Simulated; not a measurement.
GdSi2Rh2

Input

```
crystal:
  lattice:
    - [-2.02712119, 2.02712119, 5.00636848]
    - [2.02712119, -2.02712119, 5.00636848]
    - [2.02712119, 2.02712119, -5.00636848]
  atoms:
    - { symbol: Gd, position: [0.0, 0.0, 0.0], spin: 7.0 }
    - { symbol: Rh, position: [0.25, 0.75, 0.5], spin: 0.6 }
    - { symbol: Rh, position: [0.75, 0.25, 0.5], spin: 0.6 }
    - { symbol: Si, position: [0.37686628, 0.37686628, 0.0] }
    - { symbol: Si, position: [0.62313372, 0.62313372, 0.0] }
hamiltonian:
  xc: pbe
  pseudopotentials: { kind: paw }
magnetization:
  spin_polarized: true
kpoints:
  mp_grid: { grid: [9, 9, 9] }
scf:
  occupations: { method: gaussian, width: 0.013 }
output:
  forces: true
  stress: true
  eigenvalues: true
  write_density: true
  write_potential: true
  elf: true
  volumetric_format: npy
```

Launched as:

```sh
dft run input.yaml --threads 2 --pin off --max-ram 5632MiB --backend cpu --events-out ev --progress --plain --runs-dir out
```

Below, planes, directions and counts refer to the conventional cell (a = 4.05 Å, b = 4.05 Å, c = 10.01 Å, α = 90.00°, β = 90.00°, γ = 90.00°).

Space group I4/mmm; a cell that goes back to a database of computed crystals (as listed there, or changed since), not necessarily the ambient phase; computed pressure about 2 GPa in this cell; spin-polarised.

Computed with Kohn-Sham DFT of a periodic cell, PBE, built-in PAW.

In a PAW calculation such maps are meaningful between the atoms, not at the nuclei.

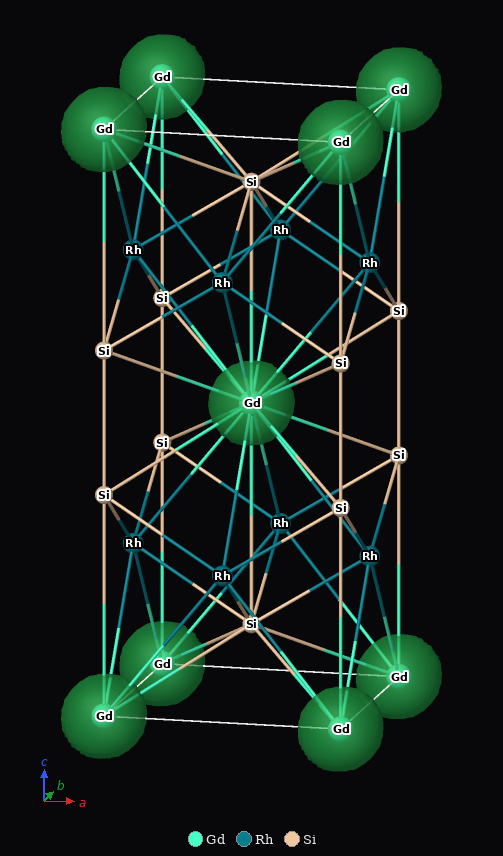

Figure 1. Isosurfaces of the spin density at +1 (green) and −1 e/Å³ (red), seen slightly off an axis. Sticks mark near contacts.

**Describe the spin distribution.**

The largest spin moments sit on Gd: +7.0 μB (×2) in one cell of 10 atoms: parallel main moments, as the calculation's own cell holds one site of this kind. The cell of the calculation (5 atoms) carries 7.2 μB of net spin moment. Only one sign reaches the isovalue.

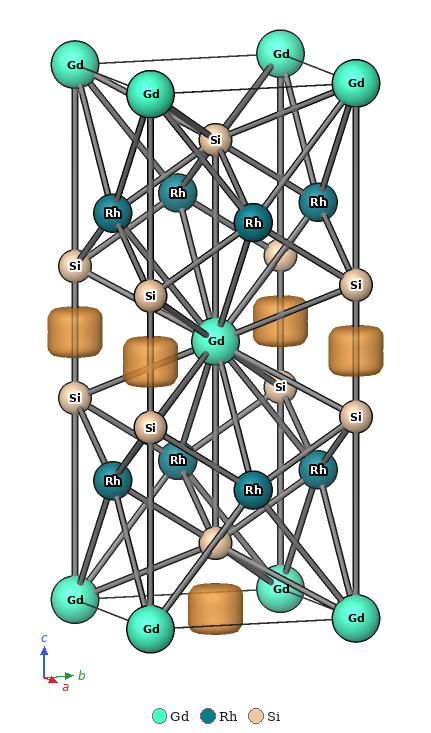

Figure 2. Isosurface of the electron localisation function at 0.75 (orange), seen slightly off an axis. Core shells and regions of very low density are left out. Sticks mark near contacts.

**Where are the electrons localised?**

The ELF exceeds this value in two regions between bonded Si–Si atoms (shared pairs), counted in one cell of 10 atoms. Any copies at cell faces, edges or corners count once. Along the contacts the grid gives the following. Si–Rh (2.39 Å): the ELF peaks at about 0.65 in the valence shell of Si, 0.9 Å from its nucleus, and is about 0.40 at the midpoint. Si–Si (2.47 Å): the ELF peaks at about 0.85 between the atoms.

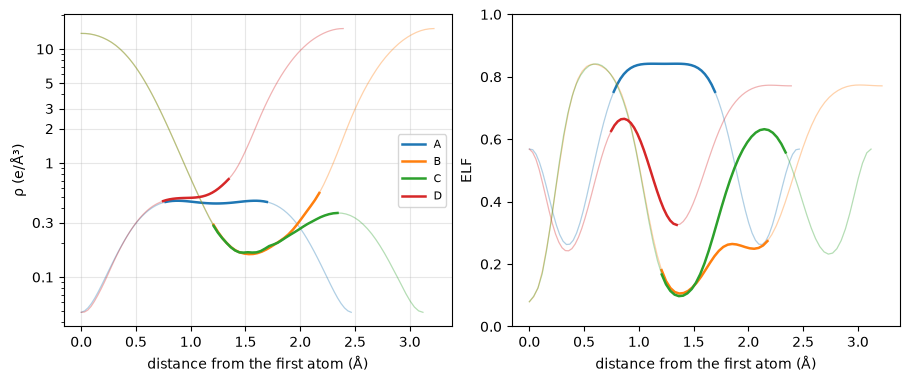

Figure 3. Valence pseudo-density and ELF along straight lines between neighbouring atoms. Thin, pale parts lie inside the atomic spheres.

**Which curve belongs to which contact (Gd–Rh, Gd–Si, Si–Rh and Si–Si)? The first atom named is at distance zero.**

Curve A: Si–Si (2.47 Å): ρ at the midpoint is about 0.44 e/Å³; the ELF peaks at about 0.85 between the atoms. Curve B: Gd–Rh (3.22 Å): ρ is about 0.16 e/Å³ halfway; the ELF is about 0.20 at the midpoint; no shared electron pair shows on this line. Curve C: Gd–Si (3.12 Å): ρ at the midpoint is about 0.16 e/Å³; the ELF peaks at about 0.65 in the valence shell of Si, 1.0 Å from its nucleus, and drops to about 0.10 between the two atoms. Curve D: Si–Rh (2.39 Å): the density is about 0.55 e/Å³ at the midpoint; the ELF peaks at about 0.65 in the valence shell of Si, 0.9 Å from its nucleus, and is about 0.40 at the midpoint.

The PBE single point behind this (5 atoms in its input) took 15 s of wall time on 2 threads of Intel Xeon 6975P-C (Granite Rapids), with a peak memory of 0.75 GiB. The host was shared, so the time is rough. The program was a development build.
